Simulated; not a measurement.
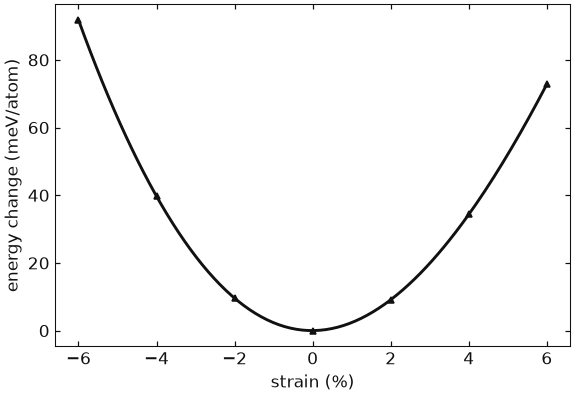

Plotted: energy change against strain.

Computed with an electronic-structure code: energy, stress and cell of a relaxed crystal along a series of strains, atoms and what the cell freedom names relaxed within the symmetry; stress is positive in compression; plane waves with PAW datasets, Γ-centred k mesh; energies extrapolated to zero smearing. Level: LDA, no spin polarisation.

### For which of these solids was it computed?
A. C, R-3m (No. 166), 8.9 Å³/atom, strain kind biaxial ab
B. SnO₂, P4_2/mnm (No. 136), 11.9 Å³/atom, strain kind biaxial ab
C. SiO₂, P6_422 (No. 181), 13.5 Å³/atom, strain kind clamped c

B, SnO₂: energy change from 0.00 meV/atom to 91.79 meV/atom. The others give: SiO₂, energy change from 0.00 meV/atom to 3.46 meV/atom; C, energy change from 0.00 meV/atom to 68.27 meV/atom.

For C, limits of the calculation: a crossing between the sampled k points may be missed.

Time and hardware: 19 timed runs behind this (inputs of 6 to 12 atoms) took 2.7 s to 2.7 min of wall time each (median 34 s), on 1 to 2 threads of various AMD EPYC, Arm Neoverse and Intel Xeon processors. The hosts were shared, so the times are rough. The program was a development build.
